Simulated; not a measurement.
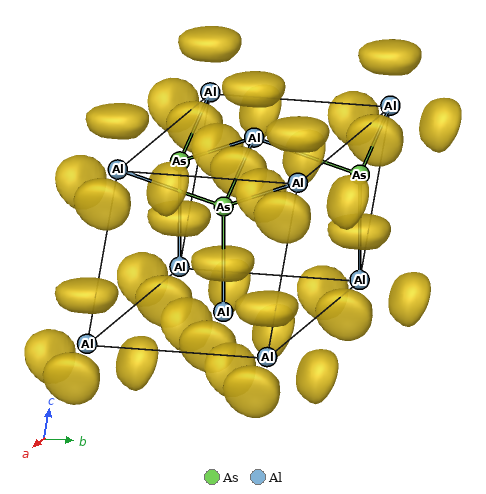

The picture shows: AlAs. Isosurface of the electron localisation function at 0.8 (yellow), seen slightly off an axis. Only the valence region is drawn (cores and ρ < 0.01 e/Å³ removed). Sticks mark near contacts.

Space group Cm (the symbol depends on the tolerance); changed on purpose from its base cell (atoms moved at random by about 0.1 A); not relaxed (largest force 1.6 eV/Å); computed pressure about 4 GPa in this cell.

Computed with Kohn-Sham DFT of a periodic cell, revPBE, spin-orbit coupling, built-in PAW.

In a PAW calculation such maps are meaningful between the atoms, not at the nuclei.

```cif
data_structure
_symmetry_space_group_name_H-M 'P 1'
_symmetry_Int_Tables_number 1
_cell_length_a 6.9330
_cell_length_b 4.0028
_cell_length_c 4.0028
_cell_angle_alpha 90.000
_cell_angle_beta 125.264
_cell_angle_gamma 90.000
_cell_volume 90.70
loop_
_atom_site_label
_atom_site_type_symbol
_atom_site_fract_x
_atom_site_fract_y
_atom_site_fract_z
_atom_site_occupancy
As1 As 0.23381 0.00000 0.71580 1
As2 As 0.73381 0.50000 0.71580 1
Al1 Al 0.49987 0.49917 0.00782 1
Al2 Al 0.99987 0.99917 0.00782 1
```

Where are the electrons localised?

The ELF exceeds this value in eight regions between bonded Al–As atoms (shared pairs), counted in one cell of 4 atoms. Regions shared between cells count once.

Values along some short contacts:
Al–As (2.31 Å): the ELF peaks at about 0.90 between the atoms: localised, covalent bonding. Al–As (2.49 Å): the ELF peaks at about 0.90 between the atoms (localised, covalent bonding).

Time and hardware: the revPBE band structure with spin-orbit coupling behind this (2 atoms in its input) needed 29 s of wall time on 2 threads of Arm Neoverse V1. The host was shared, so the time is rough. The program was a development build.
